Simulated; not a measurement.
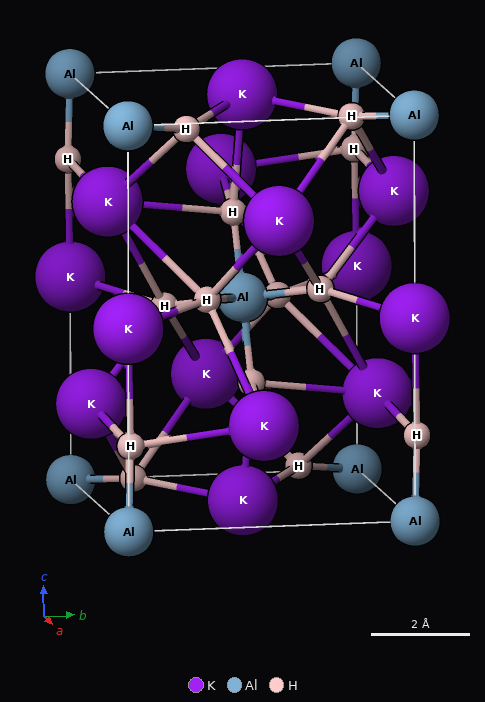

The structure as given in the input (ball-and-stick view of the reduced cell, seen slightly off an axis).

**Field-gradient calculation, with input and output: K₃AlH₆**

- system: K₃AlH₆ (20 atoms in the cell)
- method: DFT, r2SCAN, plane-wave PAW, default files, scalar-relativistic, no spin polarisation

The structure derives from a Materials Project entry. It belongs to a series of runs on one base structure; here: functional r2SCAN.

**Input**
```yaml
crystal:
  lattice:
    - [5.9751439693, 0.0, 0.0]
    - [0.0, 6.01243194, 0.0]
    - [-5.8916809904, 0.0, 8.4809446789]
  atoms:
    - { symbol: K, position: [0.5, 0.5, 0.0] }
    - { symbol: K, position: [0.5, 0.0, 0.5] }
    - { symbol: K, position: [0.24292875, 0.02830717, 0.74905621] }
    - { symbol: K, position: [0.75707125, 0.52830717, 0.75094379] }
    - { symbol: K, position: [0.75707125, 0.97169283, 0.25094379] }
    - { symbol: K, position: [0.24292875, 0.47169283, 0.24905621] }
    - { symbol: Al, position: [0.0, 0.5, 0.5] }
    - { symbol: Al, position: [0.0, 0.0, 0.0] }
    - { symbol: H, position: [0.1311751, 0.26176768, 0.46423214] }
    - { symbol: H, position: [0.8688249, 0.76176768, 0.03576786] }
    - { symbol: H, position: [0.8688249, 0.73823232, 0.53576786] }
    - { symbol: H, position: [0.1311751, 0.23823232, 0.96423214] }
    - { symbol: H, position: [0.79261454, 0.17113132, 0.02908123] }
    - { symbol: H, position: [0.20738546, 0.67113132, 0.47091877] }
    - { symbol: H, position: [0.20738546, 0.82886868, 0.97091877] }
    - { symbol: H, position: [0.79261454, 0.32886868, 0.52908123] }
    - { symbol: H, position: [0.26197625, 0.0194606, 0.20297774] }
    - { symbol: H, position: [0.73802375, 0.5194606, 0.29702226] }
    - { symbol: H, position: [0.73802375, 0.9805394, 0.79702226] }
    - { symbol: H, position: [0.26197625, 0.4805394, 0.70297774] }
kpoints:
  mp_grid: { grid: [6, 5, 4] }
scf:
  occupations: { method: fermi_dirac, width: 0.02 }
hamiltonian:
  xc: r2scan
  pseudopotentials: { kind: paw }
output:
  forces: true
  stress: true
  populations: true
  efg:
    quadrupole_moments_barn: { K: 0.0603, Al: 0.1466, H: 0.00285783 }
    contact_densities: true
```

Run on 1 thread of Intel Xeon (Granite Rapids), 128 GiB of memory available, shared host.

Launch command:
```bash
dft run input.yaml --threads 1 --pin off --max-ram 2560MiB --backend cpu --events-out ev --progress --plain --runs-dir out
```

**Output**
```
Engine: dft, x86_64-unknown-linux-gnu
Pseudopotentials: kind: paw
Pseudopotential: K, paw, valence charge 9, recommended cutoff 500 eV (meta_gga), K.paw
Pseudopotential: Al, paw, valence charge 3, recommended cutoff 500 eV (meta_gga), Al.paw
Pseudopotential: H, paw, valence charge 1, recommended cutoff 500 eV (meta_gga), H.paw
Functional definition: r2SCAN
  parameter k0 = 0.174
  parameter k1 = 0.065
  parameter a1 = 4.9479
  exchange = r2scan_x(k0 = k0, k1 = k1, a1 = a1)
  correlation = r2scan_c
Crystal: 20 atoms, lattice volume = 304.679 Å³
Basis set: ecut = 500 eV, 7709 PW (Γ), exchange–correlation on 180×180×320 points (64 copies of the dense FFT grid, shifted against one another)
Bands: 56, of which v1, the nominal top of the filled ones, is band 36 counted from 1 (35 counted from 0)
Symmetry: 4 space group operations
Space group: P21/c (ITA 14), of the structure as read, at distance tolerance 6.7e-5 Å
k-points: 42 of 120
Non-local potential: K, projectors of the file, l = 0: 3, l = 1: 2, l = 2: 2
Non-local potential: Al, projectors of the file, l = 0: 2, l = 1: 2, l = 2: 1
Non-local potential: H, projectors of the file, l = 0: 2, l = 1: 1
PAW form: soft (Blöchl's): semilocal exchange-correlation on the pseudo side does not see the compensation charge
PAW frozen core: K, regenerated for the run's functional (the file was generated under x = pbe(κ = 0.804, μ = 0.2195149727645171), c = pbe(β = 0.06672455060314922))
PAW frozen core: Al, regenerated for the run's functional (the file was generated under x = pbe(κ = 0.804, μ = 0.2195149727645171), c = pbe(β = 0.06672455060314922))
PAW one-centre angular grid: K, 302 points (default); XC on 160 Gauss nodes
PAW one-centre angular grid: Al, 302 points (default); XC on 160 Gauss nodes
PAW one-centre angular grid: H, 302 points (default); XC on 160 Gauss nodes
Initial density: superposition of atomic densities (neutral atoms: chi_scale 0, normalization atom), corrected by the library's trained network
Initial wavefunctions: pseudopotential atomic-orbital guess
Functional: x = r2scan, c = r2scan; τ floored in thin density (d = 2e-4 eV/Å³)
SCF iter   1: F=—  HF=-10533.050980 eV  |F-HF|=—  |Δ(HF+E_count)|=         —  Δρ=4.49e-3  dr2=5.15e-2  dr2_τ=3.89e-2  ethr=1.77e-3  ⟨swp⟩=7.9  Hψ=11909  notcnv=0  defer=234
preconditioner: auto → Resta (q_TF=auto, 2.145 Å⁻¹)  ε∞=2.2  [insulator: Δε(μ)=3.531 eV  Ē_g=15.275 eV  σ=0.020 eV  W_gap=1.00  n_scr=48 (ndim 8)  ℏωp=16.5 eV  f_vac=0.000  D(μ)=0.00/eV (n_scr^D=0)  ε∞_Penn≈2.2]
SCF iter   2: F=—  HF=-10533.092813 eV  |F-HF|=—  |Δ(HF+E_count)|=   4.18e-2  Δρ=2.51e-3  dr2=1.79e-2  dr2_τ=3.38e-4  ethr=7.15e-5  ⟨swp⟩=3.0  Hψ=4432  notcnv=0  defer=619
SCF iter   3: F=—  HF=-10533.091906 eV  |F-HF|=—  |Δ(HF+E_count)|=   9.07e-4  Δρ=5.30e-4  dr2=7.65e-4  dr2_τ=9.55e-5  ethr=2.48e-5  ⟨swp⟩=2.1  Hψ=2461  notcnv=0  defer=619
SCF iter   4: F=—  HF=-10533.092209 eV  |F-HF|=—  |Δ(HF+E_count)|=   3.02e-4  Δρ=1.77e-4  dr2=5.27e-5  dr2_τ=4.17e-6  ethr=1.06e-6  ⟨swp⟩=2.0  Hψ=2237  notcnv=0  defer=619
SCF iter   5: F=—  HF=-10533.092285 eV  |F-HF|=—  |Δ(HF+E_count)|=   7.61e-5  Δρ=2.82e-5  dr2=2.71e-6  dr2_τ=2.60e-7  ethr=7.31e-8  ⟨swp⟩=2.0  Hψ=2237  notcnv=0  defer=619
SCF iter   6: F=—  HF=-10533.092286 eV  |F-HF|=—  |Δ(HF+E_count)|=   1.71e-6  Δρ=1.08e-5  dr2=3.97e-7  dr2_τ=2.75e-8  ethr=3.77e-9  ⟨swp⟩=3.0  Hψ=3221  notcnv=0  defer=619
SCF iter   7: F=-10533.092287 eV  HF=-10533.092287 eV  |F-HF|=9.14e-9  |Δ(HF+E_count)|=   2.10e-7  Δρ=2.13e-6  dr2=1.40e-8  dr2_τ=4.02e-10  ethr=1.39e-10  ⟨swp⟩=14.1  Hψ=12961  notcnv=0
SCF 1 converged in 7 iterations: F = -10533.092287 eV  dr2 = 1.40e-8
  greatest PAW one-centre occupation: 0.990 electrons in one spin orbital (limit 2), on the K atom at site 1 (counted from 0), in its partial waves of l = 0
SCF converged after 7 iterations
Free energy (F): -10533.092287 eV
Harris-Foulkes:  -10533.092287 eV  (|F-HF|=9.14e-9)
Internal energy: -10533.092287 eV  (E = F + TS)
E sigma→0 (E₀):  -10533.092287 eV
Fermi energy:    3.983249 eV
--- Per-component energies (eV) ---
  E_band       = -736.750546
  E_kinetic    = 1743.148674
  E_local      = -3668.116794  (includes V_loc(G=0)·N_el)
  E_nonlocal   = 110.214362
  E_hartree    = 1252.615664
  E_xc         = -991.042148
  E_vxc        = -1337.288464  (∫ρ·V_xc dr)
  E_paw        = -5679.422482  (= ΣΔE_a)
  E_vpaw       = -165.505937  (= ΣTr[D̂ρ^β])
  E_aug_tail   = -0.005458  (compensation charges beyond the density's cutoff)
  E_vtau       = 75.571590  (kinetic-family band-sum trace: ∫τ·v_τ [+ j·A + Jᵃ·Aᵃ] dr)
  E_ewald      = -3299.186778
  E_core_change = -1.297327  (= ΣΔE_core)
  E_smearing   = -0.000000  (= −TS)
  E_closure    = -0.000000  (closes the sum)
  Σ components = -10533.092287   (vs F -10533.092287, Δ=0.00e0)
--- Forces (eV/Å), atoms counted from 1 ---
  atom   1  K      0.00000000     0.00000000     0.00000000
  atom   2  K     -0.00000000    -0.00000000     0.00000000
  atom   3  K      0.00120491    -0.01041257    -0.00032264
  atom   4  K     -0.00120491    -0.01041257     0.00032264
  atom   5  K     -0.00120491     0.01041257     0.00032264
  atom   6  K      0.00120491     0.01041257    -0.00032264
  atom   7  Al     0.00000000     0.00000000     0.00000000
  atom   8  Al     0.00000000     0.00000000     0.00000000
  atom   9  H      0.02161023    -0.00858530     0.01222258
  atom  10  H     -0.02161023    -0.00858530    -0.01222258
  atom  11  H     -0.02161023     0.00858530    -0.01222258
  atom  12  H      0.02161023     0.00858530     0.01222258
  atom  13  H     -0.00548900     0.02154904    -0.00324613
  atom  14  H      0.00548900     0.02154904     0.00324613
  atom  15  H      0.00548900    -0.02154904     0.00324613
  atom  16  H     -0.00548900    -0.02154904    -0.00324613
  atom  17  H     -0.00637591    -0.00987229     0.02017983
  atom  18  H      0.00637591    -0.00987229    -0.02017983
  atom  19  H      0.00637591     0.00987229    -0.02017983
  atom  20  H     -0.00637591     0.00987229     0.02017983
  max |Σ_I F_I| component: 7.81e-18 eV/Å
--- Stress (GPa, compression-positive) ---
       -0.016584      -0.000000      -0.004972
       -0.000000      -0.039545      -0.000000
       -0.004970      -0.000000      -0.006508
  P = ⅓ Tr σ = -0.0209 GPa (-0.209 kbar)
--- PAW observables at the nuclei: V_zz in 10²¹ V/m², potentials from the cell's mean, atoms counted from 1 ---
  atom   1  K  V_zz =    -0.197543   η = 0.8764   by run symmetry: allowed   C_q = -0.2880 MHz
            electrostatic potential = -2061.766278 V   contact ρ = 34724.717665 e/Å³
  atom   2  K  V_zz =    -0.197543   η = 0.8764   by run symmetry: allowed   C_q = -0.2880 MHz
            electrostatic potential = -2061.766278 V   contact ρ = 34724.717665 e/Å³
  atom   3  K  V_zz =    -0.719569   η = 0.8403   by run symmetry: allowed   C_q = -1.0492 MHz
            electrostatic potential = -2061.471876 V   contact ρ = 34723.114166 e/Å³
  atom   4  K  V_zz =    -0.719569   η = 0.8403   by run symmetry: allowed   C_q = -1.0492 MHz
            electrostatic potential = -2061.471876 V   contact ρ = 34723.114166 e/Å³
  atom   5  K  V_zz =    -0.719569   η = 0.8403   by run symmetry: allowed   C_q = -1.0492 MHz
            electrostatic potential = -2061.471876 V   contact ρ = 34723.114166 e/Å³
  atom   6  K  V_zz =    -0.719569   η = 0.8403   by run symmetry: allowed   C_q = -1.0492 MHz
            electrostatic potential = -2061.471876 V   contact ρ = 34723.114166 e/Å³
  atom   7  Al V_zz =    -0.136917   η = 0.9468   by run symmetry: allowed   C_q = -0.4853 MHz
            electrostatic potential = -1224.038344 V   contact ρ = 10062.187024 e/Å³
  atom   8  Al V_zz =    -0.136917   η = 0.9468   by run symmetry: allowed   C_q = -0.4853 MHz
            electrostatic potential = -1224.038344 V   contact ρ = 10062.187024 e/Å³
  atom   9  H  V_zz =    +0.618807   η = 0.0351   by run symmetry: allowed   C_q = +0.0428 MHz
            electrostatic potential = -40.359200 V   contact ρ = 2.891795 e/Å³
  atom  10  H  V_zz =    +0.618807   η = 0.0351   by run symmetry: allowed   C_q = +0.0428 MHz
            electrostatic potential = -40.359200 V   contact ρ = 2.891795 e/Å³
  atom  11  H  V_zz =    +0.618807   η = 0.0351   by run symmetry: allowed   C_q = +0.0428 MHz
            electrostatic potential = -40.359200 V   contact ρ = 2.891795 e/Å³
  atom  12  H  V_zz =    +0.618807   η = 0.0351   by run symmetry: allowed   C_q = +0.0428 MHz
            electrostatic potential = -40.359200 V   contact ρ = 2.891795 e/Å³
  atom  13  H  V_zz =    +0.632307   η = 0.0481   by run symmetry: allowed   C_q = +0.0437 MHz
            electrostatic potential = -40.346878 V   contact ρ = 2.896890 e/Å³
  atom  14  H  V_zz =    +0.632307   η = 0.0481   by run symmetry: allowed   C_q = +0.0437 MHz
            electrostatic potential = -40.346878 V   contact ρ = 2.896890 e/Å³
  atom  15  H  V_zz =    +0.632307   η = 0.0481   by run symmetry: allowed   C_q = +0.0437 MHz
            electrostatic potential = -40.346878 V   contact ρ = 2.896890 e/Å³
  atom  16  H  V_zz =    +0.632307   η = 0.0481   by run symmetry: allowed   C_q = +0.0437 MHz
            electrostatic potential = -40.346878 V   contact ρ = 2.896890 e/Å³
  atom  17  H  V_zz =    +0.631705   η = 0.0529   by run symmetry: allowed   C_q = +0.0437 MHz
            electrostatic potential = -40.357683 V   contact ρ = 2.898834 e/Å³
  atom  18  H  V_zz =    +0.631705   η = 0.0529   by run symmetry: allowed   C_q = +0.0437 MHz
            electrostatic potential = -40.357683 V   contact ρ = 2.898834 e/Å³
  atom  19  H  V_zz =    +0.631705   η = 0.0529   by run symmetry: allowed   C_q = +0.0437 MHz
            electrostatic potential = -40.357683 V   contact ρ = 2.898834 e/Å³
  atom  20  H  V_zz =    +0.631705   η = 0.0529   by run symmetry: allowed   C_q = +0.0437 MHz
            electrostatic potential = -40.357683 V   contact ρ = 2.898834 e/Å³
--- Band table (eV; the first three rows and the last of 42) ---
  k-point 0: bands = ["-28.3633", "-28.3456", "-28.3397", "-28.3347", "-28.2105", "-28.1979", "-11.3032", "-11.2850", "-11.1792", "-11.1631", "-11.1490", "-11.1329", "-11.1308", "-11.1266", "-11.1260", "-11.0325", "-11.0321", "-11.0252", "-10.9930", "-10.9152", "-10.8984", "-10.8934", "-10.8541", "-10.8398", "-3.7556", "-3.2971", "-0.3442", "0.1306", "0.1348", "0.1385", "0.1612", "0.1743", "1.4104", "1.7425", "1.8298", "2.1285", "5.7387", "6.0750", "7.3765", "7.4307", "7.6429", "8.1747", "8.2643", "8.5988", "8.9064", "8.9179", "8.9637", "9.0216", "9.5559", "9.5986", "9.6340", "9.6346", "10.0732", "10.5330", "10.5342", "10.8005"]
  k-point 1: bands = ["-28.3609", "-28.3484", "-28.3390", "-28.3354", "-28.2085", "-28.1996", "-11.2912", "-11.2719", "-11.2115", "-11.1880", "-11.1578", "-11.1337", "-11.1125", "-11.1055", "-11.0951", "-11.0413", "-11.0396", "-11.0346", "-10.9861", "-10.9281", "-10.8899", "-10.8862", "-10.8590", "-10.8492", "-3.6804", "-3.3518", "-0.3722", "-0.0313", "0.1337", "0.1404", "0.1575", "0.1662", "1.5821", "1.7955", "1.8791", "2.0666", "6.0354", "6.2449", "7.2986", "7.4395", "7.5560", "7.7355", "8.2543", "8.2732", "8.7817", "9.0063", "9.0666", "9.2481", "9.3884", "9.5787", "9.6075", "9.7443", "10.1035", "10.2008", "10.5003", "10.7106"]
  k-point 2: bands = ["-28.3548", "-28.3548", "-28.3372", "-28.3372", "-28.2038", "-28.2038", "-11.2577", "-11.2577", "-11.2361", "-11.2361", "-11.1438", "-11.1438", "-11.0871", "-11.0871", "-11.0638", "-11.0638", "-11.0520", "-11.0520", "-10.9599", "-10.9599", "-10.8728", "-10.8728", "-10.8685", "-10.8685", "-3.5063", "-3.5063", "-0.2895", "-0.2895", "0.1406", "0.1406", "0.1563", "0.1563", "1.8308", "1.8308", "1.9275", "1.9275", "6.6939", "6.6939", "6.7830", "6.7830", "7.8274", "7.8274", "7.9449", "7.9449", "9.0194", "9.0194", "9.1331", "9.1331", "9.4105", "9.4105", "9.5457", "9.5457", "10.0762", "10.0762", "10.5512", "10.5512"]
  k-point 41: bands = ["-28.3457", "-28.3457", "-28.3405", "-28.3405", "-28.2096", "-28.2096", "-11.3129", "-11.3129", "-11.2544", "-11.2544", "-11.1780", "-11.1780", "-11.0656", "-11.0656", "-11.0352", "-11.0352", "-11.0268", "-11.0268", "-10.9757", "-10.9757", "-10.8735", "-10.8735", "-10.8406", "-10.8406", "-3.3049", "-3.3049", "-0.3416", "-0.3416", "0.1308", "0.1308", "0.1388", "0.1388", "1.4699", "1.4699", "2.0428", "2.0428", "6.2807", "6.2807", "7.9181", "7.9181", "8.2613", "8.2613", "8.5957", "8.5957", "8.8016", "8.8016", "8.9863", "8.9863", "9.0883", "9.0883", "9.2920", "9.2920", "9.7292", "9.7292", "10.4798", "10.4798"]
--- Löwdin populations: 20 sites ---
  site symbol       q [e]
     0      K      8.2307
     1      K      8.2307
     2      K      8.1428
     3      K      8.1428
     4      K      8.1428
     5      K      8.1428
     6     Al      2.8723
     7     Al      2.8723
     8      H      1.4110
     9      H      1.4110
    10      H      1.4110
    11      H      1.4110
    12      H      1.4095
    13      H      1.4095
    14      H      1.4095
    15      H      1.4095
    16      H      1.4104
    17      H      1.4104
    18      H      1.4104
    19      H      1.4104
  spilling = 0.004158 (of n_electrons = 72.000000)
```

**File populations.tsv**
```
# site	symbol	l	j	q
# orbitals = lowdin
# n_electrons = 72.000000
# spilling = 0.004158
0	K	0_3S	-	1.974107
0	K	0_4S	-	0.273541
0	K	1_3P	-	5.983032
1	K	0_3S	-	1.974107
1	K	0_4S	-	0.273541
1	K	1_3P	-	5.983032
2	K	0_3S	-	1.978325
2	K	0_4S	-	0.176983
2	K	1_3P	-	5.987506
3	K	0_3S	-	1.978325
3	K	0_4S	-	0.176983
3	K	1_3P	-	5.987506
4	K	0_3S	-	1.978325
4	K	0_4S	-	0.176983
4	K	1_3P	-	5.987506
5	K	0_3S	-	1.978325
5	K	0_4S	-	0.176983
5	K	1_3P	-	5.987506
6	Al	0_3S	-	0.693352
6	Al	1_3P	-	2.178966
7	Al	0_3S	-	0.693352
7	Al	1_3P	-	2.178966
8	H	0_1S	-	1.410971
9	H	0_1S	-	1.410971
10	H	0_1S	-	1.410971
11	H	0_1S	-	1.410971
12	H	0_1S	-	1.409455
13	H	0_1S	-	1.409455
14	H	0_1S	-	1.409455
15	H	0_1S	-	1.409455
16	H	0_1S	-	1.410419
17	H	0_1S	-	1.410419
18	H	0_1S	-	1.410419
19	H	0_1S	-	1.410419
```

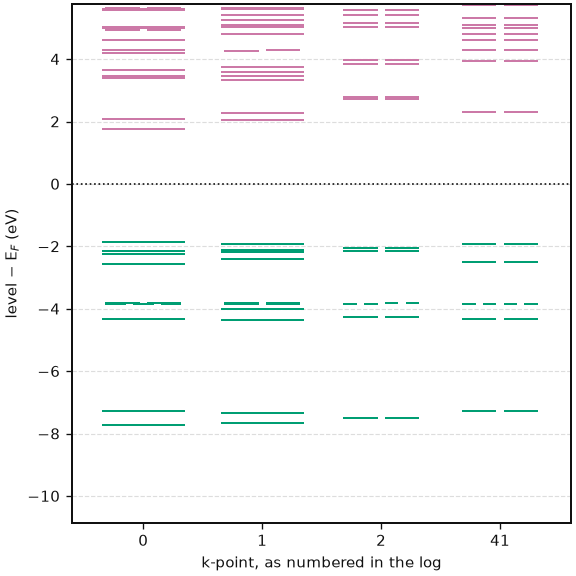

Kohn–Sham levels near the Fermi level (dotted) at the few k-points that the log prints; levels within 0.02 eV of each other stand side by side. Among these points the highest filled and lowest empty levels are 3.61 eV apart; the gap on the full mesh, 3.55 eV, has an edge at a point that isn't printed.

**Results in brief**

| quantity | value |
| --- | --- |
| outcome | converged |
| space group (tolerance 0.01 Å) | P2₁/c (14) |
| electrons treated | 72 |
| free energy | −10533.0923 eV |
| Fermi energy | 3.983 eV |
| gap on the k-point mesh | 3.55 eV |
| pressure | −0.02 GPa |
| field gradient V_zz (10²¹ V/m²) | K −0.20, K −0.20, K −0.72, K −0.72, K −0.72, K −0.72, Al −0.14, Al −0.14 (the first 8 of 20 sites) |
| largest force (length of the vector) | 0.026 eV/Å |
| wall time | 48 s |
| peak memory | 1.5 GiB |
